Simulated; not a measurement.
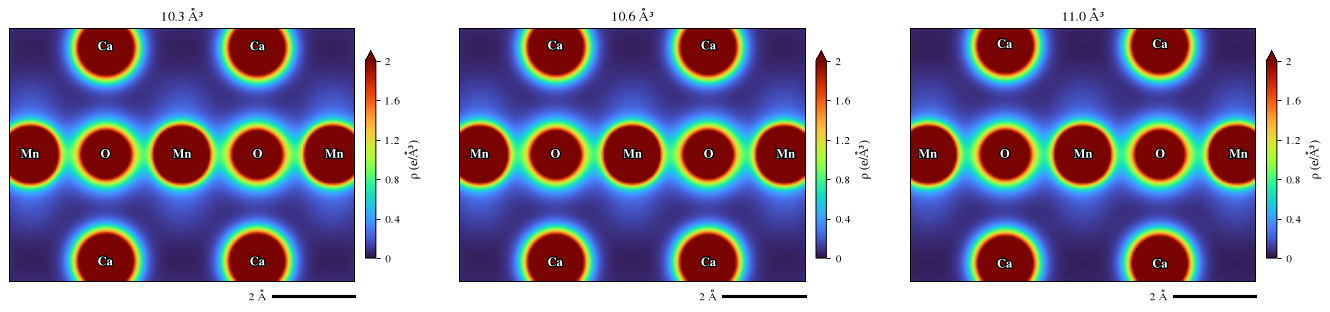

CaMnO3. The valence charge density (pseudo) of cells scaled evenly to different volumes (given per atom above each panel), on the (011̄) plane of each (indices in the axes of the cell below), at one length scale and on one colour scale.

A structure from a database of computed crystals, not necessarily the ambient phase; spin-polarised.

Method: Kohn-Sham DFT of a periodic cell, PBE, built-in PAW.

In a PAW calculation such maps are meaningful between the atoms, not at the nuclei.

The largest cell:

```cif
data_structure
_symmetry_space_group_name_H-M 'P 1'
_symmetry_Int_Tables_number 1
_cell_length_a 3.8763
_cell_length_b 3.8763
_cell_length_c 3.8763
_cell_angle_alpha 90.000
_cell_angle_beta 90.000
_cell_angle_gamma 90.000
_cell_volume 58.24
loop_
_atom_site_label
_atom_site_type_symbol
_atom_site_fract_x
_atom_site_fract_y
_atom_site_fract_z
_atom_site_occupancy
Mn1 Mn 0.00000 0.00000 0.00000 1
Ca1 Ca 0.50000 0.50000 0.50000 1
O1 O 0.00000 0.00000 0.50000 1
O2 O 0.00000 0.50000 0.00000 1
O3 O 0.50000 0.00000 0.00000 1
```

| volume (Å³/atom) | Mn–O contact in the plane (Å) | ρ at its midpoint (e/Å³) | pressure (GPa) | largest moment (μB) | 
| --- | --- | --- | --- | --- |
| 10.33 | 1.862 | 0.832 | 6.6 | 2.29 | 
| 10.55 | 1.875 | 0.805 | 2.4 | 2.32 | 
| 10.99 | 1.901 | 0.752 | −4.6 | 2.36 | 
| 11.43 | 1.926 | ? | ? | ? | 
| 11.65 | 1.938 | 0.686 | −12.4 | 2.44 | 

### What values belong in the row with question marks?

Over the known rows ln ρ falls by 2.54 per Å of Mn–O distance (a least-squares line), which gives 0.707 e/Å³ at 1.926 Å; the calculation gives 0.707 e/Å³. For the pressure, a straight line in volume between the neighbouring rows gives −9.8 GPa; the calculation gives −10.1, lower because pressure rises ever faster on compression. For the largest moment, a straight line in volume between the neighbouring rows gives 2.41 μB; the calculation gives 2.41.

Cost: 5 timed runs behind this (PBE single point; inputs of 5 atoms) took 3.7 to 4.5 s of wall time each (median 3.8 s), on 2 threads of Arm Neoverse V1. Launch command: `dft run input.yaml --threads 2 --pin off --max-ram 5120MiB --backend cpu --events-out ev --progress --plain --runs-dir out`. The hosts were shared with other jobs. The program was a development build.
